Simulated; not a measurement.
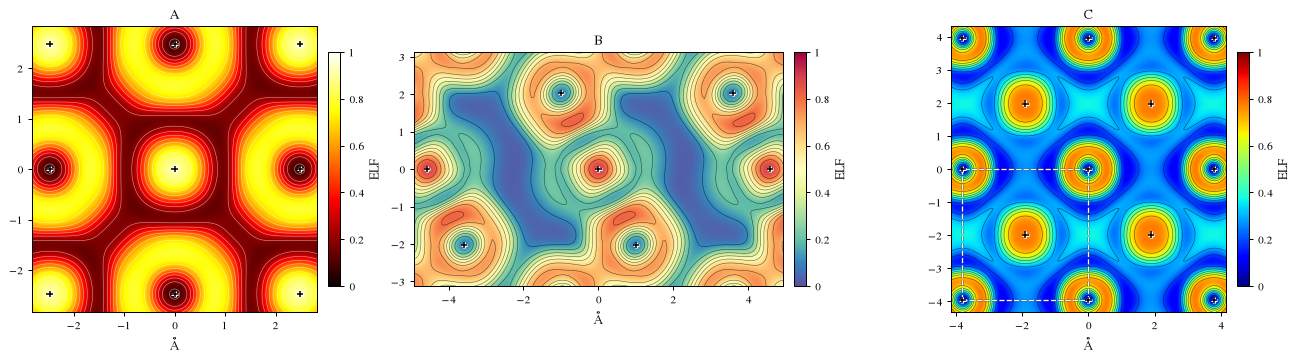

The ELF of 3 systems, each on a plane through atoms (crosses mark nuclei in the plane).

Theory: DFT LDA, scalar-relativistic, plane waves, PAW.

System 1: NbRh, the (110) plane of the conventional cell. Space group P4/mmm; computed without spin polarisation.

System 2: FeSe2, the (001) plane of the conventional cell. Space group Pnnm; changed on purpose from its base cell (volume × 0.94, shape and atoms relaxed); computed pressure about 11 GPa in this cell; computed without spin polarisation.

System 3: MnSe, the (010) plane of the conventional cell. Space group Fm-3m; computed pressure about 8 GPa in this cell; spin-polarised.

Which map belongs to which system?

Panel A is system 3, MnSe: the plane holds Mn and Se. Mn–Se (2.48 Å): the ELF is about 0.45 at the midpoint. Panel B is system 2, FeSe2: the plane holds Fe and Se. Fe–Se (2.26 Å): the ELF is about 0.50 at the midpoint. Panel C is system 1, NbRh: the plane holds Nb and Rh. Nb–Rh (2.75 Å): the ELF is about 0.25 at the midpoint; no localised pair shows between them.

Wall time of the runs: LDA cell relaxation (2 runs, 2 atoms), 33 to 39 s each on one thread of Arm Neoverse V2; LDA fixed-volume relaxation (6 atoms), 2.7 min on one thread of Arm Neoverse V1. This isn't a like-for-like benchmark. The hosts were shared with other jobs. The program was a development build.
